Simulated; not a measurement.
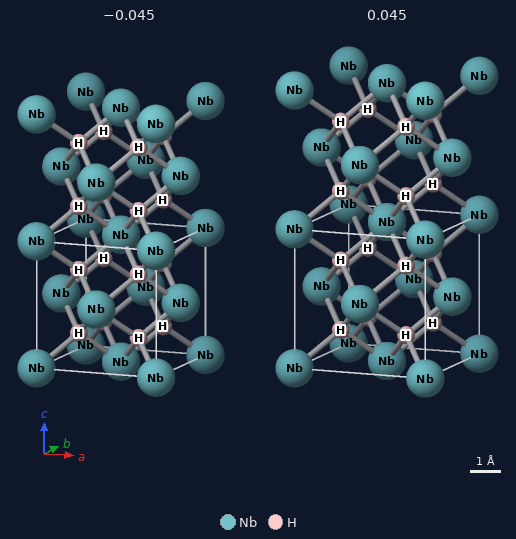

A crystal of NbH$_{2}$ (set up in Fm-3m), under equal strain along all axes (cell held, atoms fixed by symmetry), with energies (extrapolated to zero smearing) counted from the relaxed crystal, which is the row at zero. The picture shows the first and the last member. A ball-and-stick model of the conventional cell (2 times the calculation's cell), repeated 1 × 1 × 2 with one cell outlined, seen slightly off an axis. Lengths and directions refer to the drawn axes.

Computed with an electronic-structure code: DFT PBE, scalar-relativistic, plane waves, PAW. Settings: plane-wave cutoff 420 eV; k-point mesh 12 × 12 × 8; occupations gaussian; smearing width 0.1 eV; no spin polarisation.

| strain | energy (meV/atom) | a (Å) |
| --- | --- | --- |
| −0.045 | 92.42 | 4.355 |
| −0.03 | 39.13 | 4.423 |
| −0.015 | 9.31 | 4.491 |
| 0.0 | 0.00 | 4.560 |
| 0.015 | 8.55 | 4.628 |
| 0.03 | ? | ? |
| 0.045 | 70.18 | 4.765 |

**One row is withheld. What does the calculation give there?**

A parabola through three neighbouring rows (0.0, 0.015, 0.045) gives, with Lagrange weights, (−0.3333)(0.00) + (1.0000)(8.55) + (0.3333)(70.18) = 31.94 meV/atom. The calculation gives 32.64 meV/atom (a = 4.697 Å). The estimate is 0.70 meV/atom too low. From the first member to the last: Nb–Nb 3.079 → 3.369 Å, H–Nb 1.886 → 2.063 Å.

The whole series:

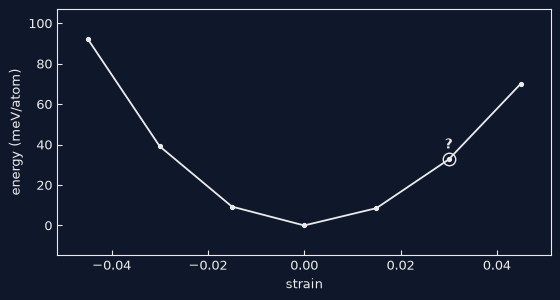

Timing: 7 of the runs behind this (PBE single point; inputs of 6 atoms) took 5.7 to 11 s of wall time each (median 6.2 s), on one thread (processor not recorded). Launch command of the longest: `dft run input.yaml --threads 1 --pin off --max-ram 1331MiB --backend cpu --events-out ev --progress --plain --runs-dir out`. The program was a development build.
